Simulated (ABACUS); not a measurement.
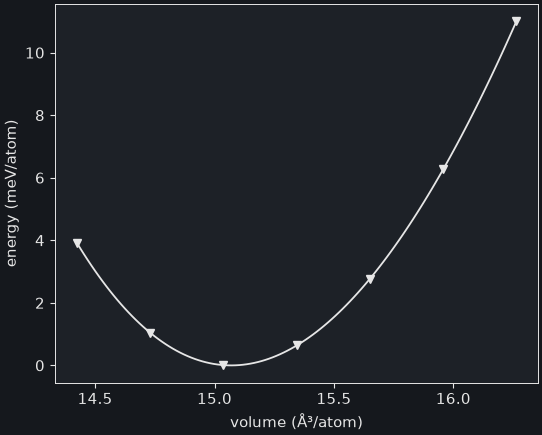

The figure shows the energy against volume.

Calculation (ABACUS 3.10.1): DFT in plane waves or numerical atomic orbitals with pseudopotentials, no spin polarisation; energies at scaled volumes of the given cell, shape and fractions fixed, counted from the fit's minimum, third-order Birch-Murnaghan fit. Level: PBEsol.

**For which of these solids was it computed?**
A. Li₂S, Fm-3m (No. 225)
B. Se, P3_121 (No. 152)
C. Si, P6/mmm (No. 191)

A, Li₂S: energy from 0.01 meV/atom to 11.00 meV/atom, V0 15.07 Å³/atom, B0 42.2 GPa. The others give: Se, energy from 0.06 meV/atom to 21.62 meV/atom, V0 27.36 Å³/atom, B0 56.1 GPa; Si, energy from 0.09 meV/atom to 24.63 meV/atom, V0 14.73 Å³/atom, B0 116 GPa.

For Se, limits of the calculation: the atomic fractions, and in a volume scan the shape, are frozen while scaling, which makes layered, chain and framework solids too stiff.

For Si, limits of the calculation: the atomic fractions, and in a volume scan the shape, are frozen while scaling, which makes layered, chain and framework solids too stiff.

Time and hardware: 24 timed runs behind this (PBEsol equation of state) needed 2.3 s to 12 min of wall time each (median 5 s), on 4 MPI ranks of various AMD EPYC and Intel Xeon processors. Launch command: `OMP_NUM_THREADS=1 mpirun -np 4 abacus > log`. The hosts were shared, so the times are rough.
